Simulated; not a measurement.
System: Zr2Ga.

```yaml
crystal:
  lattice:
    - [-0.00582, 0.00631, -5.56602]
    - [3.42153, -3.41404, -2.77553]
    - [-3.46088, -3.44758, -2.78271]
  atoms:
    - { symbol: Zr, position: [0.14956, 0.50613, 0.19261] }
    - { symbol: Zr, position: [0.65711, 0.18506, 0.50428] }
    - { symbol: Zr, position: [0.84226, 0.50070, 0.80815] }
    - { symbol: Zr, position: [0.34794, 0.80501, 0.49976] }
    - { symbol: Ga, position: [0.25433, 0.00112, 0.00168] }
    - { symbol: Ga, position: [0.74881, 0.00199, 0.99353] }
```

Space group P1; changed on purpose from its base cell (all atoms moved at random, cell strained at random); computed pressure about −6 GPa in this cell.

Theory: DFT PBE, scalar-relativistic, plane waves, PAW.

Question: Predict the valence pseudo-density and electron localisation function between the atoms.

Answer: Zr–Zr (3.01 Å): ρ is about 0.18 e/Å³ halfway; the ELF is about 0.10 at the midpoint; no localised pair shows between them.
The ELF has a maximum of about 0.70 in the space between the atoms, 2.0 Å from four Zr atoms, on no atom or two-centre bond.

Question: Does the calculation make it a metal, or give it a gap?

Answer: It has no gap at the Fermi level at this level of theory.

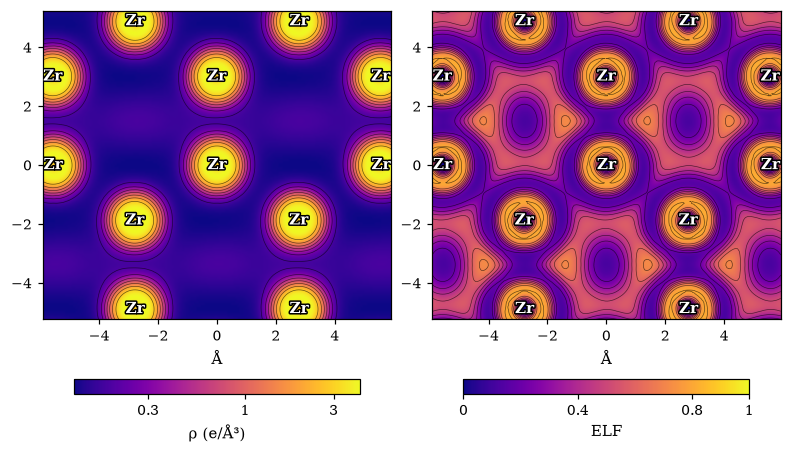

Computed valence pseudo-density and electron localisation function on the (010) plane of the conventional cell, in this order. 

Core electrons are frozen (PAW), and the valence fields are smoothed inside the atomic spheres.

The PBE single point behind this (6 atoms in its input) needed 76 s on one thread (processor not recorded). Command: `dft run input.yaml --threads 1 --pin off --max-ram 1331MiB --backend cpu --events-out ev --progress --plain --runs-dir out`. The program was a development build.
